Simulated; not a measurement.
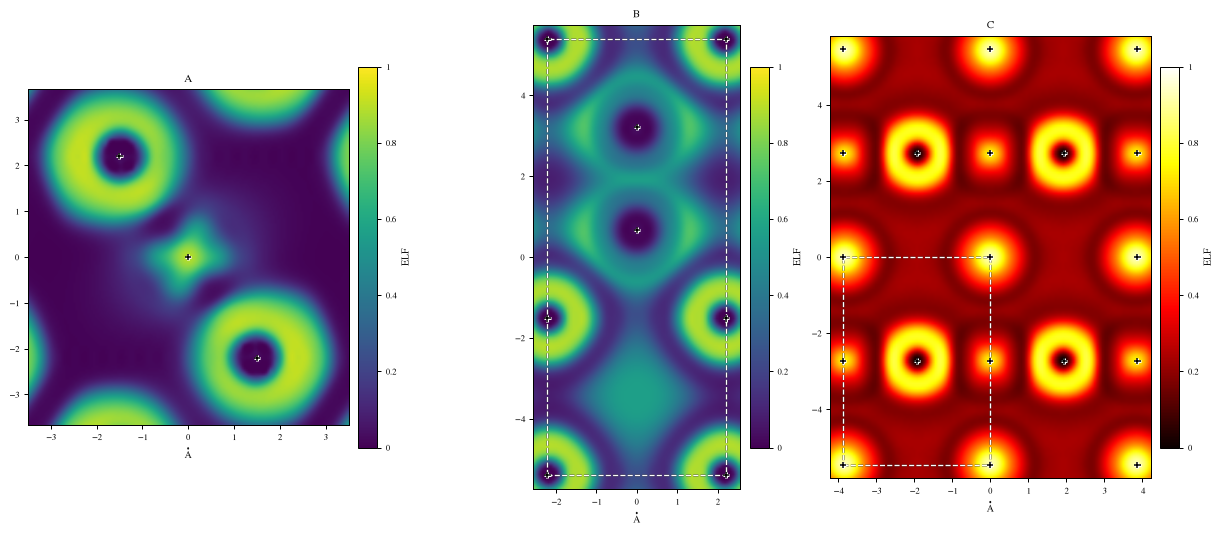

The ELF of 3 systems, each on a plane through atoms (crosses mark nuclei in the plane).

Computed with an electronic-structure code, DFT, PAW plane waves, PBE.

System 1: CdNi₃N, the (11̄0) plane of the conventional cell. Space group Pm-3m; computed without spin polarisation.

```yaml
crystal:
  lattice:
    - [3.86620, 0.00000, 0.00000]
    - [0.00000, 3.86620, 0.00000]
    - [0.00000, 0.00000, 3.86620]
  atoms:
    - { symbol: Cd, position: [0.00000, 0.00000, 0.00000] }
    - { symbol: Ni, position: [0.00000, 0.50000, 0.50000] }
    - { symbol: Ni, position: [0.50000, 0.00000, 0.50000] }
    - { symbol: Ni, position: [0.50000, 0.50000, 0.00000] }
    - { symbol: N, position: [0.50000, 0.50000, 0.50000] }
```

System 2: FeBr₂, the (110) plane of the conventional cell. Space group P-3m1; not relaxed (largest force 1.6 eV/Å); computed pressure about −8 GPa in this cell; computed without spin polarisation.

System 3: Ce₂InGe₂, the (110) plane of the conventional cell. Space group P4/mbm; computed pressure about −3 GPa in this cell; computed without spin polarisation; no Hubbard U on the f states and no spin–orbit coupling.

Match each panel to its system.

Answer. Panel A is system 2, FeBr₂: the plane holds Fe and Br. Fe–Br (2.67 Å): the ELF is about 0.55 at the midpoint. Panel B is system 3, Ce₂InGe₂: the plane holds Ce and Ge. Ge–Ge (2.55 Å): the ELF reaches about 0.55 near the midpoint. Panel C is system 1, CdNi₃N: the plane holds Cd, Ni and N. Ni–N (1.93 Å): the ELF peaks at about 0.80 in the valence shell of N, 0.6 Å from its nucleus, and is about 0.30 at the midpoint.

Cost: 3 timed runs behind this (inputs of 3 to 10 atoms) needed 28 s to 2.4 min of wall time each, on one thread (processor not recorded). The program was a development build.
